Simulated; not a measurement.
## Run report: Cu, single-point calculation (part 2 of 2)

Continued. System: Cu (slab, 12 atoms in the cell). Method: DFT PBEsol, scalar-relativistic, plane waves, PAW, no spin polarisation; cutoff 420 eV, 14×8×1 k-mesh, Gaussian smearing of 0.5 eV. The structure derives from a Materials Project entry. It belongs to a series of runs on one base structure; here: smearing: ['gaussian', 0.5].

Geometry of the input (Å; fractional positions):
```
2.5206  0.0000  0.0000
-1.2603  4.6595  0.0000
0.0000  0.0000  24.9641
Cu 0.7805  0.5609  0.3004
Cu 0.0488  0.0975  0.3133
Cu 0.3902  0.7804  0.3777
Cu 0.6585  0.3170  0.3906
Cu 0.9999  0.9999  0.4549
Cu 0.2682  0.5365  0.4678
Cu 0.6097  0.2194  0.5322
Cu 0.8780  0.7559  0.5451
Cu 0.2194  0.4388  0.6094
Cu 0.4877  0.9754  0.6223
Cu 0.8292  0.6583  0.6867
Cu 0.0974  0.1949  0.6996
```

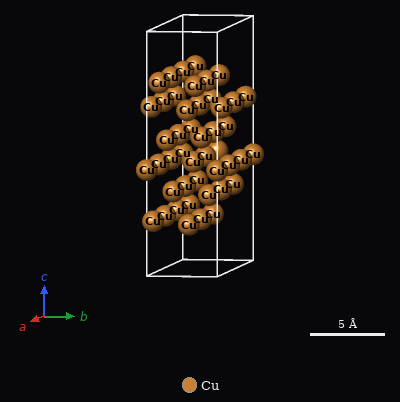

*The input geometry (spheres-only view of the 3 × 1 repeat of the cell, with the vacuum cut short, seen slightly off an axis). An atom can appear more than once, as a periodic image.*

Output, continued
```
--- Forces (eV/Å), atoms counted from 1 ---
  atom   1  Cu     0.00020248    -0.00767764     0.28914469
  atom   2  Cu    -0.00013314     0.03404171     0.00272333
  atom   3  Cu     0.00028631     0.05097719    -0.19382141
  atom   4  Cu    -0.00010784    -0.02860342    -0.05434656
  atom   5  Cu     0.00001990     0.00247235    -0.00365416
  atom   6  Cu    -0.00013452    -0.00234315    -0.04937299
  atom   7  Cu     0.00013422     0.00234098     0.04937196
  atom   8  Cu    -0.00002012    -0.00247240     0.00365263
  atom   9  Cu     0.00010807     0.02860328     0.05434751
  atom  10  Cu    -0.00028648    -0.05097592     0.19382197
  atom  11  Cu     0.00013279    -0.03404147    -0.00271755
  atom  12  Cu    -0.00020221     0.00767609    -0.28913916
  max |Σ_I F_I| component: 1.03e-5 eV/Å
--- Stress (GPa, compression-positive) ---
       -1.841448       0.002873      -0.000959
        0.002873      -1.482999      -0.217393
       -0.000959      -0.217393      -0.730636
  P = ⅓ Tr σ = -1.3517 GPa (-13.517 kbar)
--- Band table (eV; the first three rows and the last of 58) ---
  k-point 0: bands = ["-106.7729", "-106.7713", "-106.7671", "-106.7599", "-106.7516", "-106.7512", "-106.7181", "-106.7180", "-106.4248", "-106.4247", "-106.3181", "-106.3181", "-64.3451", "-64.3387", "-64.3333", "-64.3236", "-64.3191", "-64.3089", "-64.2890", "-64.2702", "-64.2609", "-64.2595", "-64.2589", "-64.2556", "-64.2547", "-64.2515", "-64.2496", "-64.2401", "-64.2359", "-64.2351", "-64.2319", "-64.2259", "-64.2151", "-64.2118", "-64.2118", "-64.2103", "-63.9915", "-63.9915", "-63.9373", "-63.9373", "-63.9052", "-63.9051", "-63.8534", "-63.8534", "-63.8455", "-63.8455", "-63.8040", "-63.8040", "-3.9174", "-3.1514", "-1.9837", "-0.6556", "0.2808", "0.3441", "0.5010", "0.5706", "0.6335", "0.7531", "1.1757", "1.2161", "1.5368", "1.5756", "1.7153", "1.7656", "1.9590", "2.1216", "2.2326", "2.2750", "2.3019", "2.4588", "2.5296", "2.5526", "2.5907", "2.6425", "2.6582", "2.6851", "2.7555", "2.7915", "2.8075", "2.8385", "2.8726", "2.9133", "2.9321", "2.9927", "3.0027", "3.0267", "3.0649", "3.0943", "3.1199", "3.1493", "3.2403", "3.2830", "3.2925", "3.3105", "3.3962", "3.4755", "3.5354", "3.5435", "3.6460", "3.6746", "3.7467", "3.7742", "3.8444", "3.8785", "3.8879", "3.8967", "3.9296", "3.9573", "3.9715", "4.0127", "4.0323", "4.0806", "4.0979", "4.9549", "5.0396", "5.5780", "5.7690", "5.9377", "5.9589", "6.2462", "6.3150", "9.7117", "9.9087", "10.0856", "10.0977", "10.6753", "11.3112", "11.5007", "11.7691", "12.3852", "13.2813", "13.5068", "13.8092", "14.3140", "14.9028", "16.1695", "16.2577", "16.6614", "16.7782", "17.0747"]
  k-point 1: bands = ["-106.7727", "-106.7712", "-106.7670", "-106.7600", "-106.7520", "-106.7511", "-106.7181", "-106.7181", "-106.4247", "-106.4247", "-106.3182", "-106.3181", "-64.3439", "-64.3368", "-64.3308", "-64.3213", "-64.3172", "-64.3077", "-64.2904", "-64.2716", "-64.2625", "-64.2625", "-64.2591", "-64.2546", "-64.2541", "-64.2515", "-64.2481", "-64.2401", "-64.2397", "-64.2347", "-64.2308", "-64.2267", "-64.2169", "-64.2132", "-64.2118", "-64.2105", "-63.9900", "-63.9900", "-63.9373", "-63.9373", "-63.9052", "-63.9051", "-63.8549", "-63.8549", "-63.8454", "-63.8454", "-63.8041", "-63.8041", "-3.8038", "-3.0414", "-1.8809", "-0.5676", "0.1846", "0.3258", "0.3737", "0.4665", "0.5872", "0.8038", "1.1454", "1.2266", "1.4860", "1.6551", "1.6869", "1.8071", "1.9267", "2.1191", "2.1836", "2.2863", "2.3317", "2.4173", "2.5025", "2.5638", "2.5751", "2.5942", "2.6128", "2.7062", "2.7239", "2.7572", "2.7734", "2.7842", "2.8319", "2.8784", "2.8950", "2.9677", "2.9686", "3.0196", "3.0471", "3.0759", "3.1224", "3.1755", "3.2505", "3.2519", "3.3010", "3.3679", "3.4103", "3.4305", "3.4906", "3.5756", "3.5978", "3.6807", "3.7043", "3.7983", "3.8158", "3.8713", "3.9011", "3.9503", "3.9608", "3.9821", "3.9895", "4.0320", "4.0858", "4.1059", "4.1078", "4.3987", "4.7559", "4.9787", "5.3394", "5.7708", "6.2431", "7.0503", "7.3260", "9.8494", "10.0194", "10.1790", "10.2760", "10.8218", "11.4450", "11.6400", "11.8120", "12.4848", "13.2282", "13.5509", "13.8599", "14.6519", "14.9604", "15.4004", "16.2142", "16.3045", "16.6431", "16.7328"]
  k-point 2: bands = ["-106.7721", "-106.7711", "-106.7666", "-106.7604", "-106.7526", "-106.7512", "-106.7182", "-106.7181", "-106.4247", "-106.4247", "-106.3182", "-106.3182", "-64.3410", "-64.3311", "-64.3250", "-64.3162", "-64.3124", "-64.3030", "-64.2930", "-64.2744", "-64.2706", "-64.2652", "-64.2598", "-64.2546", "-64.2531", "-64.2520", "-64.2464", "-64.2452", "-64.2400", "-64.2340", "-64.2319", "-64.2287", "-64.2209", "-64.2156", "-64.2120", "-64.2108", "-63.9862", "-63.9862", "-63.9374", "-63.9374", "-63.9051", "-63.9051", "-63.8587", "-63.8586", "-63.8453", "-63.8453", "-63.8042", "-63.8042", "-3.4669", "-2.7166", "-1.5812", "-0.4636", "-0.3193", "-0.0940", "0.3081", "0.4686", "0.6580", "0.8599", "1.1184", "1.2022", "1.4538", "1.5938", "1.7342", "1.8562", "1.9178", "2.1008", "2.1248", "2.2616", "2.3584", "2.3901", "2.4348", "2.5124", "2.5272", "2.5307", "2.6008", "2.6070", "2.6162", "2.6642", "2.6963", "2.7030", "2.7437", "2.7876", "2.8211", "2.8637", "2.8948", "3.0136", "3.0185", "3.0724", "3.0985", "3.1564", "3.1761", "3.2752", "3.2966", "3.3478", "3.3921", "3.4830", "3.4910", "3.5859", "3.6913", "3.7156", "3.7204", "3.7571", "3.7652", "3.8384", "3.8569", "3.9285", "3.9638", "3.9644", "3.9874", "4.0280", "4.0300", "4.1156", "4.1303", "4.1341", "4.1826", "4.5332", "5.1955", "5.7742", "6.5718", "7.3070", "8.6331", "10.2543", "10.3982", "10.5200", "10.6281", "11.2279", "11.7312", "11.8651", "12.1029", "12.9457", "13.5742", "13.8768", "14.0190", "14.1835", "14.6592", "15.1986", "15.2677", "16.5331", "16.7802", "16.9267"]
  k-point 57: bands = ["-106.7648", "-106.7648", "-106.7570", "-106.7570", "-106.7490", "-106.7463", "-106.7130", "-106.7130", "-106.4190", "-106.4190", "-106.3126", "-106.3126", "-64.3420", "-64.3387", "-64.3332", "-64.3310", "-64.3253", "-64.3230", "-64.3146", "-64.3118", "-64.2962", "-64.2896", "-64.2844", "-64.2814", "-64.2777", "-64.2692", "-64.2666", "-64.2630", "-64.2597", "-64.2536", "-64.2530", "-64.2445", "-64.2328", "-64.2323", "-64.2255", "-64.2255", "-64.0040", "-64.0040", "-63.9800", "-63.9800", "-63.9086", "-63.9086", "-63.9005", "-63.9005", "-63.8558", "-63.8558", "-63.7991", "-63.7991", "0.5349", "0.5369", "0.5811", "0.6439", "0.7301", "0.9009", "0.9460", "1.0686", "1.0719", "1.2068", "1.3065", "1.3074", "1.4487", "1.5508", "1.6421", "1.6520", "1.6758", "1.7177", "1.7968", "1.9253", "2.0158", "2.2294", "2.2462", "2.4014", "2.4197", "2.4374", "2.5402", "2.5477", "2.6173", "2.7026", "2.7948", "2.8438", "2.8594", "2.9501", "3.0141", "3.1441", "3.2112", "3.2114", "3.3722", "3.3938", "3.4418", "3.4788", "3.5140", "3.6091", "3.6171", "3.7324", "3.7570", "3.7919", "3.8681", "3.8733", "3.9494", "3.9851", "3.9887", "4.0034", "4.0160", "4.0309", "4.0622", "4.0799", "4.1956", "4.1974", "5.4439", "5.4827", "5.6584", "5.7456", "6.0534", "6.1274", "6.4675", "7.4159", "7.7356", "8.4712", "8.5725", "9.1412", "10.2036", "10.4214", "10.8426", "11.3015", "11.6843", "12.0910", "12.1238", "12.6430", "13.0567", "13.5432", "13.8583", "13.9977", "14.4566", "14.8405", "15.0305", "15.6187", "15.7859", "15.9229", "16.0596", "16.4834"]
```

Summary

- outcome: converged
- electrons treated: 228
- free energy: −79062.8145 eV
- work function, top face: 4.77 eV
- work function, bottom face: 4.77 eV
- Fermi energy: 5.596 eV
- gap on the k-point mesh: none (metallic)
- work function (upper face): 4.77 eV
- largest force (length of the vector): 0.289 eV/Å
- hardware: 2 threads of Intel Xeon (Granite Rapids), 32 GiB of memory available, shared host
- wall time: 65 s (CPU time 2.1 min)
- peak memory: 1.8 GiB

Notes

The program warns: the k-point mesh lowers the symmetry that the run can use.
